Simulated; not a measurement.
LaYb$_{3}$Al$_{8}$Si$_{8}$

```
Al Si La Yb
1.0
    -0.00147    0.00168   -6.68615
     4.14578   -7.18829    0.00273
    -8.29873   -0.00415   -0.00183
Al Si La Yb
8 8 1 3
Direct
  0.64266 0.33218 0.16444
  0.62902 0.83335 0.16685
  0.64273 0.33206 0.66834
  0.64269 0.83631 0.66835
  0.35702 0.16390 0.33234
  0.35704 0.66808 0.33241
  0.37070 0.16681 0.83390
  0.35704 0.66812 0.83640
  0.25999 0.33080 0.16181
  0.24471 0.83334 0.16700
  0.26015 0.33072 0.66971
  0.26005 0.83880 0.66969
  0.73962 0.16139 0.33106
  0.73971 0.66943 0.33107
  0.75495 0.16686 0.83384
  0.73961 0.66944 0.83898
  0.99994 0.50007 0.50047
  0.99982 0.00014 0.50042
  0.99993 0.50013 0.00035
  0.99989 0.00012 0.00043
```

No Hubbard U on the f states and no spin–orbit coupling; the program warned that a starting moment wasn't kept; spin-polarised, but the moments vanished.

All numbers below come from an electronic-structure code, DFT PBEsol, scalar-relativistic, plane waves, PAW.

In a PAW calculation such maps are meaningful between the atoms, not at the nuclei.

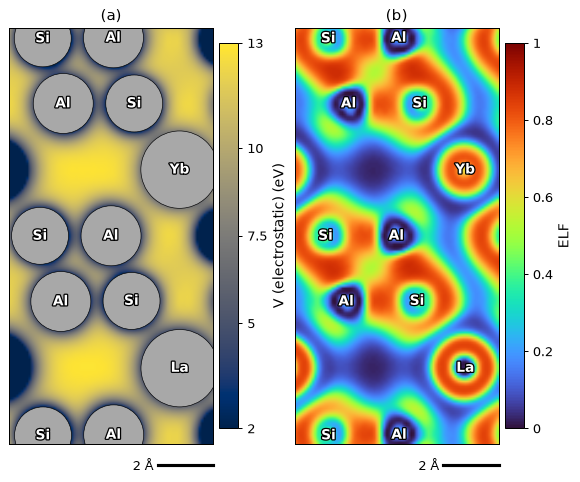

Figure 1. (a) electrostatic potential energy of an electron; (b) ELF on the (011) plane of the calculation cell. Grey discs cover the atomic cores in the potential map.

Read the bonding off the picture.

The plane passes through Al, Si, La and Yb nuclei. Al–Si (2.47 Å): the ELF peaks at about 0.90 between the atoms. Yb–Si (2.90 Å): the ELF peaks at about 0.80 in the valence shell of Si, 1.0 Å from its nucleus, and drops to about 0.15 between the two atoms. La–Si (2.99 Å): the ELF peaks at about 0.75 in the valence shell of Si, 0.9 Å from its nucleus, and drops to about 0.20 between the two atoms. Al–Si (2.49 Å): the ELF peaks at about 0.85 between the atoms. Al–Si (2.57 Å): the ELF peaks at about 0.80 between the atoms. The features right at La and Yb lie inside the PAW spheres, where the map follows smoothed inner orbitals and isn't to be read closely. Outside the cores the potential energy rises away from the atoms and is highest about 2.6 Å from the nearest atoms; its zero is arbitrary.

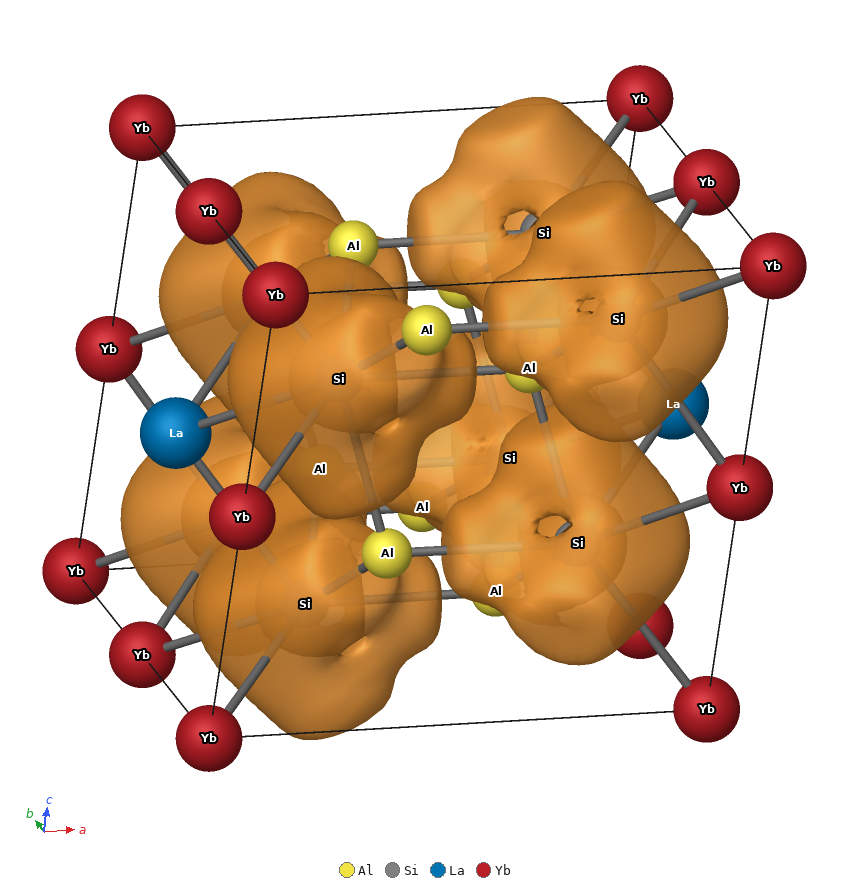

Figure 2. Isosurface of the electron localisation function at 0.65 (orange), seen slightly off an axis. Core shells and regions of very low density are left out. Sticks mark near contacts.

What do the ELF domains correspond to?

At this value the surface marks out eight regions on Si in which the atom's valence shell and bonds are merged, counted in one cell of 20 atoms. Regions shared between cells count once.

Does the calculation make it a metal, or give it a gap?

It has no gap at the Fermi level in this calculation.

The PBEsol cell relaxation behind this (20 atoms in its input) took 3.9 min of wall time on 8 threads of Arm Neoverse V1, with a peak memory of 2.4 GiB. The command was `dft run input.yaml --threads 8 --pin off --max-ram 14336MiB --backend cpu --events-out ev --progress --plain --runs-dir out`. The host was shared with other jobs. The program was a development build.
